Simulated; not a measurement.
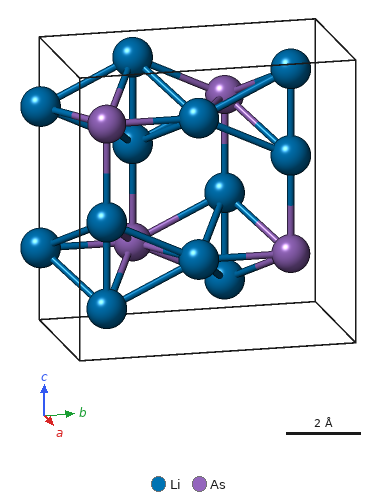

Starting frame of a dynamics run of a 16-atom cell of Li3As (set up in P6_3/mmc). The picture is a ball-and-stick view of the simulation cell, seen slightly off an axis. Bonds to atoms that aren't drawn are left out.

The calculation used DFT PBE, scalar-relativistic, plane waves, PAW.

Input
```yaml
crystal:
  lattice:
    - [-2.2365199652, -3.8737662118, 0.0]
    - [-6.7095598955, 3.8737662119, 0.0]
    - [0.0, 0.0, -7.9631761431]
  atoms:
    - { symbol: Li, position: [0.5, 0.5, 0.75] }
    - { symbol: Li, position: [0.0, 0.0, 0.75] }
    - { symbol: Li, position: [0.5, 0.5, 0.25] }
    - { symbol: Li, position: [0.0, 0.0, 0.25] }
    - { symbol: Li, position: [0.0, 0.6666666667, 0.403] }
    - { symbol: Li, position: [0.5, 0.1666666667, 0.403] }
    - { symbol: Li, position: [0.0, 0.3333333333, 0.903] }
    - { symbol: Li, position: [0.5, 0.8333333333, 0.903] }
    - { symbol: Li, position: [0.0, 0.6666666667, 0.097] }
    - { symbol: Li, position: [0.5, 0.1666666667, 0.097] }
    - { symbol: Li, position: [0.0, 0.3333333333, 0.597] }
    - { symbol: Li, position: [0.5, 0.8333333333, 0.597] }
    - { symbol: As, position: [0.0, 0.6666666667, 0.75] }
    - { symbol: As, position: [0.5, 0.1666666667, 0.75] }
    - { symbol: As, position: [0.0, 0.3333333333, 0.25] }
    - { symbol: As, position: [0.5, 0.8333333333, 0.25] }
basis:
  ecutwfc: 420
kpoints:
  mp_grid: { grid: [4, 2, 2], shift: [0.5, 0.5, 0.5] }
hamiltonian:
  xc: pbe
scf:
  occupations: { method: fermi_dirac, width: 0.1551 }
  lower_state_search: "off"
  convergence: { dr2_threshold: 1.0e-07 }
output:
  forces: true
  stress: true
md:
  timestep: 3.0
  n_steps: 51
  ensemble: npt_langevin
  temperature: 1800.0
  initial_velocities: maxwell_boltzmann
  seed: 89823
  friction: 0.02
  pressure: 2.0
```

Command:
```bash
dft run input.yaml --threads 4 --pin off --max-ram 5120MiB --backend cpu --events-out ev --progress --plain --runs-dir out
```

**What does the trajectory do?**

The mean temperature in the second half is 2022 K (standard deviation 273 K). The potential energy in the second half lies on average 220 meV per atom above the first frame. The mean pressure there is 1.5 GPa. The volume ends +4.8 % from the start. Root-mean-square distances from the starting positions over the second half, with the common drift of all atoms taken out: Li 0.74 Å, As 0.41 Å. The run lasts only 153 fs, too short to tell vibration from diffusion. The conserved quantity stays between −1.9 and 0.59 meV per atom of its start. A straight-line fit has a slope that amounts to −0.87 meV per atom over 153 fs (0.4 % of the mean kinetic energy), and the ripple about it is 1.2 % of the kinetic energy's fluctuation. With a drift under 2 % and a ripple under 7 %, the integration is accurate. The time step of 3 fs is long for the fastest vibrations here (lightest element lithium).

Along the run (each row but the first and the last is the mean over the interval that it begins):

```csv
time (fs),potential energy (meV/atom),T (K),p (GPa)
0.0,0.0,1688,-0.8
18.0,153.0,1676,1.6
36.0,231.1,1351,1.5
54.0,175.7,2227,0.6
72.0,182.8,1734,0.6
90.0,184.7,2244,1.3
108.0,239.6,1949,1.6
126.0,219.7,2009,1.6
144.0,248.9,2326,2.2
```

The paths of the atoms:

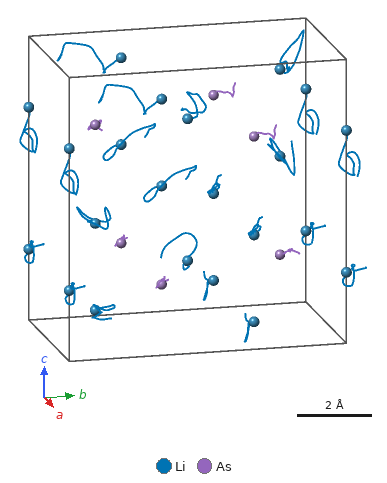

The run took of the order of 8 core-minutes on a shared host.
